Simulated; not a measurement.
Ge2Pt: single-point calculation

- system: Ge2Pt (Pnnm, 6 atoms in the cell)
- method: DFT PBE, scalar-relativistic, plane waves, PAW, no spin polarisation

The structure derives from an entry of the Crystallography Open Database. Figures and captions count atoms from 1; the log counts them from 0 in places.

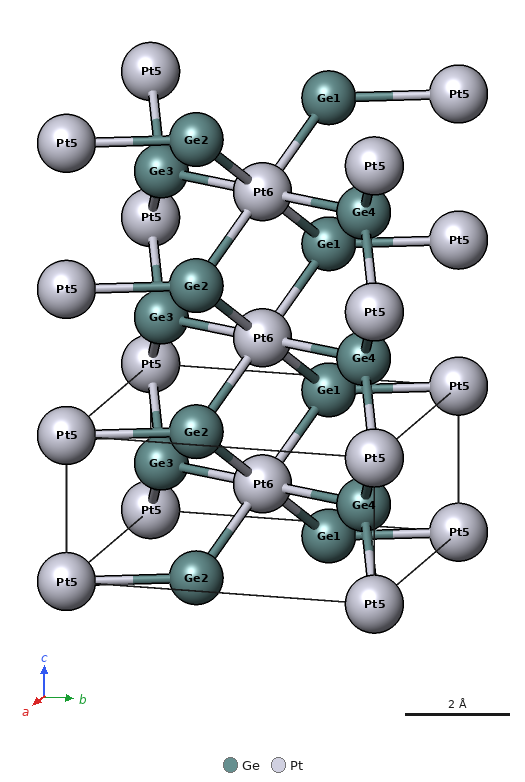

The input geometry (ball-and-stick view of the cell of the calculation, repeated 1 × 1 × 3, seen slightly off an axis; atoms are numbered from 1 in the order of the input).

**Key numbers**

- outcome: converged
- space group (tolerance 0.01 Å): Pnnm (58)
- electrons treated: 92
- free energy: −42227.8994 eV
- Fermi energy: 14.555 eV
- gap on the k-point mesh: none (metallic)
- pressure: 6.50 GPa
- largest force (length of the vector): 0.338 eV/Å
- hardware: 8 threads of Arm Neoverse V2, 24 GiB of memory available, shared host
- wall time: 3.2 s (CPU time 23 s)
- peak memory: 0.82 GiB

Spin–orbit coupling is left out, which matters for Pt. The cell is under a pressure of 6.5 GPa at this level, so it is not at its equilibrium volume.

**Input file**
```yaml
crystal:
  lattice:
    - [5.7789996829, 0.0, 0.0]
    - [0.0, 6.1969996599, 0.0]
    - [0.0, 0.0, 2.91399984]
  atoms:
    - { symbol: Ge, position: [0.17, 0.625, 0.0] }
    - { symbol: Ge, position: [0.83, 0.375, 0.0] }
    - { symbol: Ge, position: [0.33, 0.125, 0.5] }
    - { symbol: Ge, position: [0.67, 0.875, 0.5] }
    - { symbol: Pt, position: [0.0, 0.0, 0.0] }
    - { symbol: Pt, position: [0.5, 0.5, 0.5] }
basis:
  ecutwfc: 420
  ecutrho_ratio: 4
kpoints:
  mp_grid: { grid: [6, 6, 10] }
hamiltonian:
  xc: pbe
scf:
  occupations: { method: gaussian, width: 0.05 }
output:
  forces: true
  stress: true
  eigenvalues: true
```

Launched with:
```bash
dft run input.yaml --threads 8 --pin off --max-ram 15360MiB --backend cpu --events-out ev --progress --plain --runs-dir out
```

**The program's output**
```
Engine: dft, aarch64-unknown-linux-gnu
Pseudopotentials: kind: paw
Pseudopotential: Ge, paw, valence charge 14, recommended cutoff 420 eV (normal), Ge.paw
Pseudopotential: Pt, paw, valence charge 18, recommended cutoff 420 eV (normal), Pt.paw
Functional definition: PBE
  parameter kappa = 0.804
  parameter beta = 0.06672455060314922
  exchange = pbe_x(kappa = kappa, mu = beta*pi^2/3)
  correlation = pbe_c(beta = beta)
Crystal: 6 atoms, lattice volume = 104.357 Å³
Basis set: ecut = 420 eV, 2031 PW (Γ), exchange–correlation on 80×90×40 points (8 copies of the dense FFT grid, shifted against one another)
Bands: 56, of which v1, the nominal top of the filled ones, is band 46 counted from 1 (45 counted from 0)
Symmetry: 8 space group operations
Space group: Pnnm (ITA 58), of the structure as read, at distance tolerance 4.7e-5 Å
k-points: 96 of 360
Non-local potential: Ge, projectors of the file, l = 0: 2, l = 1: 2, l = 2: 3, l = 3: 1
Non-local potential: Pt, projectors of the file, l = 0: 3, l = 1: 2, l = 2: 2, l = 3: 1
PAW form: soft (Blöchl's): semilocal exchange-correlation on the pseudo side does not see the compensation charge
PAW one-centre angular grid: Ge, 590 points (default); XC on 64 Gauss nodes
PAW one-centre angular grid: Pt, 590 points (default); XC on 64 Gauss nodes
Initial density: superposition of atomic densities (neutral atoms: chi_scale 0, normalization atom), corrected by the library's trained network
Initial wavefunctions: pseudopotential atomic-orbital guess
Functional: x = pbe(κ = 0.804, μ = 0.2195149727645171), c = pbe(β = 0.06672455060314922)
SCF iter   1: F=—  HF=-42227.897636 eV  |F-HF|=—  |Δ(HF+E_count)|=         —  Δρ=3.18e-3  dr2=7.79e-3  ethr=1.77e-3  ⟨swp⟩=6.0  Hψ=18458  notcnv=0  defer=16
preconditioner: auto → Kerker (q_TF=auto, 2.672 Å⁻¹)  [metal: Δε(μ)=0.012 eV  Ē_g=19.514 eV  σ=0.050 eV  W_gap=0.13  n_scr=38 (ndim 8)  ℏωp=31.7 eV  f_vac=0.000  D(μ)=3.10/eV (n_scr^D=18)]
SCF iter   2: F=—  HF=-42227.899187 eV  |F-HF|=—  |Δ(HF+E_count)|=   1.55e-3  Δρ=1.72e-3  dr2=2.26e-3  ethr=8.47e-6  ⟨swp⟩=2.0  Hψ=7218  notcnv=0  defer=83
SCF iter   3: F=—  HF=-42227.899308 eV  |F-HF|=—  |Δ(HF+E_count)|=   1.21e-4  Δρ=2.92e-4  dr2=1.36e-4  ethr=2.45e-6  ⟨swp⟩=2.0  Hψ=6011  notcnv=0  defer=83
SCF iter   4: F=—  HF=-42227.899313 eV  |F-HF|=—  |Δ(HF+E_count)|=   4.34e-6  Δρ=9.96e-5  dr2=1.51e-5  ethr=1.48e-7  ⟨swp⟩=2.1  Hψ=6368  notcnv=0  defer=83
SCF iter   5: F=—  HF=-42227.899359 eV  |F-HF|=—  |Δ(HF+E_count)|=   4.60e-5  Δρ=3.70e-5  dr2=1.22e-6  ethr=1.64e-8  ⟨swp⟩=2.0  Hψ=8660  notcnv=0  defer=83
SCF iter   6: F=—  HF=-42227.899358 eV  |F-HF|=—  |Δ(HF+E_count)|=   1.30e-6  Δρ=1.68e-5  dr2=2.47e-7  ethr=1.33e-9  ⟨swp⟩=2.0  Hψ=8682  notcnv=0  defer=83
SCF iter   7: F=-42227.899358 eV  HF=-42227.899358 eV  |F-HF|=5.34e-9  |Δ(HF+E_count)|=   2.78e-8  Δρ=4.12e-6  dr2=2.23e-8  ethr=1.09e-10  ⟨swp⟩=7.8  Hψ=19653  notcnv=0
SCF 1 converged in 7 iterations: F = -42227.899358 eV  dr2 = 2.23e-8
  greatest PAW one-centre occupation: 1.000 electrons in one spin orbital (limit 2), on the Pt atom at site 5 (counted from 0), in its partial waves of l = 0
SCF converged after 7 iterations
Free energy (F): -42227.899358 eV
Harris-Foulkes:  -42227.899358 eV  (|F-HF|=5.34e-9)
Internal energy: -42227.895175 eV  (E = F + TS)
E sigma→0 (E₀):  -42227.897266 eV
Entropy (-TS):   -0.004183 eV (-0.697 meV/atom)
Fermi energy:    14.555250 eV
--- Per-component energies (eV) ---
  E_band       = -842.018392
  E_kinetic    = 1725.397127
  E_local      = -12353.707618  (includes V_loc(G=0)·N_el)
  E_nonlocal   = 2068.270837
  E_hartree    = 5205.204008
  E_xc         = -829.701655
  E_vxc        = -869.339874  (∫ρ·V_xc dr)
  E_paw        = -26984.404263  (= ΣΔE_a)
  E_vpaw       = -1823.044303  (= ΣTr[D̂ρ^β])
  E_aug_tail   = 0.001698  (compensation charges beyond the density's cutoff)
  E_ewald      = -11058.955310
  E_smearing   = -0.004183  (= −TS)
  E_closure    = -0.000000  (closes the sum)
  Σ components = -42227.899358   (vs F -42227.899358, Δ=0.00e0)
--- Forces (eV/Å), atoms counted from 1 ---
  atom   1  Ge    -0.30482544     0.14679973     0.00000000
  atom   2  Ge     0.30482544    -0.14679973     0.00000000
  atom   3  Ge     0.30482544     0.14679973     0.00000000
  atom   4  Ge    -0.30482544    -0.14679973     0.00000000
  atom   5  Pt     0.00000000     0.00000000     0.00000000
  atom   6  Pt     0.00000000     0.00000000     0.00000000
  max |Σ_I F_I| component: 5.55e-17 eV/Å
--- Stress (GPa, compression-positive) ---
        7.426701       0.000000       0.000000
        0.000000       4.616545       0.000000
        0.000000       0.000000       7.456889
  P = ⅓ Tr σ = 6.5000 GPa (65.000 kbar)
--- Band table (eV; the first three rows and the last of 96) ---
  k-point 0: bands = ["-84.3390", "-84.3390", "-38.6800", "-38.6795", "-38.5136", "-38.5130", "-38.4796", "-38.4796", "-10.0246", "-10.0196", "-9.9492", "-9.9476", "-9.9150", "-9.9122", "-9.9079", "-9.9042", "-9.8835", "-9.8786", "-9.8746", "-9.8739", "-9.8647", "-9.8575", "-9.8405", "-9.8404", "-9.8175", "-9.8074", "-9.7793", "-9.7703", "1.9529", "4.1641", "6.0437", "6.1377", "7.5714", "8.5637", "8.7628", "9.9533", "10.1763", "11.0206", "11.1512", "11.3917", "11.4497", "12.1031", "12.1515", "12.2195", "12.2405", "12.4621", "16.1257", "18.9769", "19.8356", "20.1016", "20.5410", "20.8903", "21.0257", "23.1529", "23.5914", "23.5969"]
  k-point 1: bands = ["-84.3385", "-84.3384", "-38.6786", "-38.6781", "-38.5123", "-38.5118", "-38.4936", "-38.4936", "-10.0163", "-10.0114", "-9.9391", "-9.9372", "-9.9178", "-9.9123", "-9.9084", "-9.9039", "-9.8845", "-9.8803", "-9.8784", "-9.8732", "-9.8691", "-9.8627", "-9.8437", "-9.8431", "-9.8163", "-9.8065", "-9.7782", "-9.7698", "2.1359", "4.3269", "6.1187", "6.2338", "7.8435", "8.6859", "8.9936", "10.0269", "10.2235", "10.4852", "11.0549", "11.1115", "11.8848", "11.9319", "12.1086", "12.3048", "12.3317", "12.9355", "16.1110", "17.6040", "19.4603", "20.0973", "20.1134", "20.7685", "21.1903", "21.7410", "22.0292", "22.9216"]
  k-point 2: bands = ["-84.3371", "-84.3371", "-38.6750", "-38.6745", "-38.5301", "-38.5301", "-38.5091", "-38.5087", "-9.9967", "-9.9921", "-9.9297", "-9.9229", "-9.9145", "-9.9113", "-9.8996", "-9.8942", "-9.8917", "-9.8870", "-9.8806", "-9.8788", "-9.8758", "-9.8723", "-9.8519", "-9.8499", "-9.8130", "-9.8046", "-9.7751", "-9.7683", "2.6766", "4.7996", "6.3183", "6.4904", "8.6179", "9.0399", "9.5463", "9.8216", "10.2643", "10.2949", "10.6050", "11.1330", "11.5892", "11.7397", "12.0964", "12.4638", "13.0866", "13.6382", "15.3432", "16.3010", "17.2875", "19.1301", "19.3203", "20.7091", "20.8323", "20.9714", "21.6640", "22.1015"]
  k-point 95: bands = ["-84.3336", "-84.3336", "-38.6653", "-38.6653", "-38.6249", "-38.6249", "-38.5007", "-38.5007", "-9.9609", "-9.9609", "-9.9540", "-9.9540", "-9.9215", "-9.9215", "-9.9002", "-9.9002", "-9.8897", "-9.8897", "-9.8712", "-9.8712", "-9.8481", "-9.8481", "-9.8385", "-9.8385", "-9.8046", "-9.8046", "-9.7605", "-9.7605", "5.7845", "5.7845", "7.7361", "7.7361", "8.9252", "8.9252", "9.0323", "9.0323", "10.3809", "10.3809", "10.6132", "10.6132", "11.3939", "11.3939", "11.7738", "11.7738", "14.4418", "14.4418", "15.6380", "15.6380", "17.5876", "17.5876", "18.8144", "18.8144", "19.9665", "19.9665", "20.8247", "20.8247"]
```

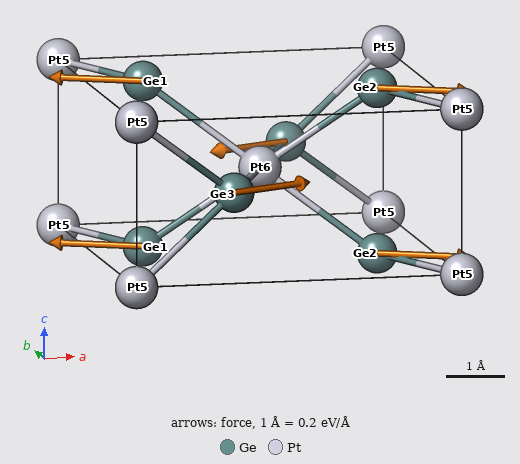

Forces on the atoms as orange arrows (ball-and-stick view of the cell of the calculation, seen slightly off an axis; atoms are numbered from 1 in the order of the input). The largest act on all 4 Ge atoms (0.34 eV/Å). The geometry is not a stationary point of this energy.

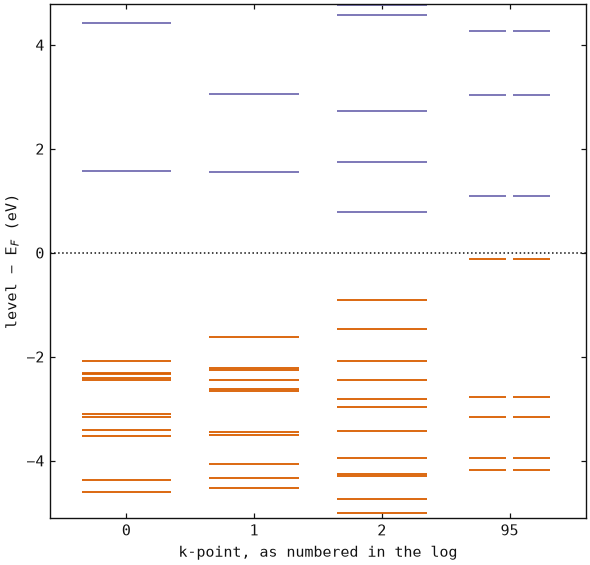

Kohn–Sham levels near the Fermi level (dotted) at the few k-points that the log prints; levels within 0.02 eV of each other stand side by side. The system is metallic on the full mesh.
